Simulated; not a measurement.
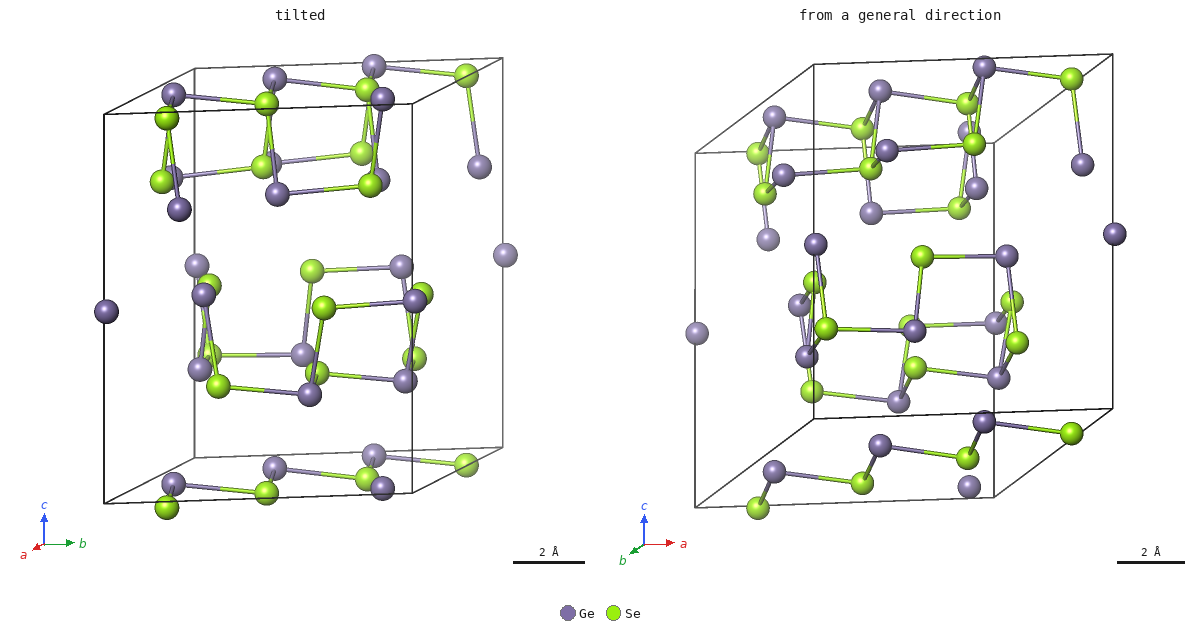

Figure: ball-and-stick view slightly off an axis and from a general direction. The frame is the supercell; atoms at its boundary are shown with their periodic copies. The host is GeSe, in a cell of 32 sites, and the cell carries a charge of -3.

Question: What imperfection does the supercell contain?

Answer: A germanium vacancy. Around the empty site lie three Se at about 2.7 Å.

Results below were computed with DFT PBE, scalar-relativistic, plane waves, PAW; the settings were a basis cut at 420 eV, a 2×2×2 k-point mesh, Gaussian smearing of 0.01 eV, collinear spins.

Question: Is there a net moment in the defective cell?

Answer: No net moment in this solution; with an odd number of electrons that comes from partly filled bands.

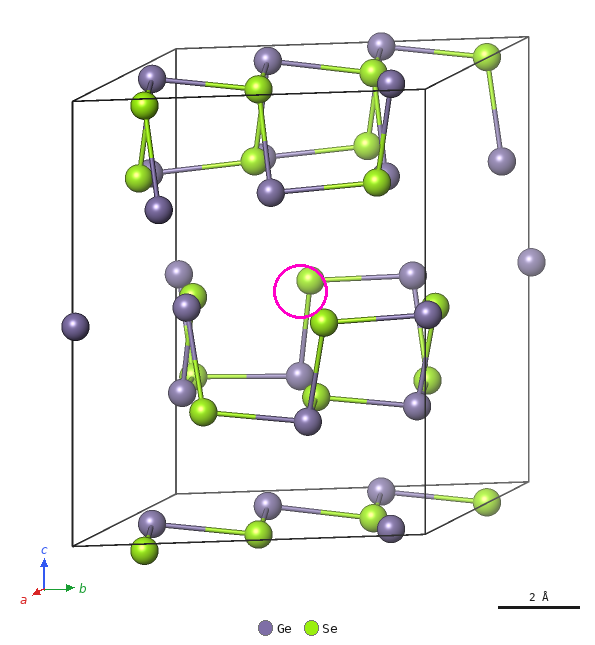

The same cell with a ring at the defect's site.

The atoms were relaxed in the host's cell with the program, DFT PBE, scalar-relativistic, plane waves, PAW.

Time and hardware: the PBE relaxation behind this (31 atoms in its input) took 2.3 min on 4 threads of Intel Xeon Platinum 8259CL (Skylake/Cascade Lake), with a peak memory of 4.4 GiB. The machine was shared, so the time is rough. The program was a development build.
